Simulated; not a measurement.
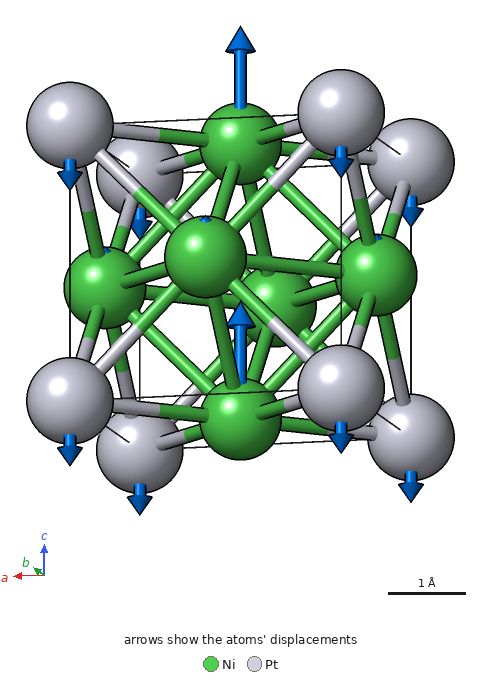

One vibrational mode of a crystal of Ni$_{3}$Pt at the zone centre. The blue arrows give the relative displacements of the atoms. Style: ball-and-stick. Shown: the cell of the calculation, from a free direction.

Level of theory: DFT PBE, scalar-relativistic, plane waves, PAW. Settings: plane-wave cutoff 420 eV; k-point mesh 12 × 12 × 12; occupations gaussian; smearing width 0.2 eV; collinear spin.

The frequencies depend somewhat on the k-mesh and the smearing.

Q: Describe the mode and give its frequency.

A: This is the T₁u mode (triply degenerate; one member of the set is drawn) at 4.48 THz, the lowest optical level, infrared-active by symmetry. All motion is along c; the kinetic energy is shared as Ni 70 %, Pt 30 %. In this calculation the crystal has no gap, so free carriers would screen its infrared response.

Cost: the PBE phonon run behind this took 7.9 min on one thread of AMD EPYC 9R45 (Zen 5), with a peak memory of 2.5 GiB. The host was shared, and the program was a development build.
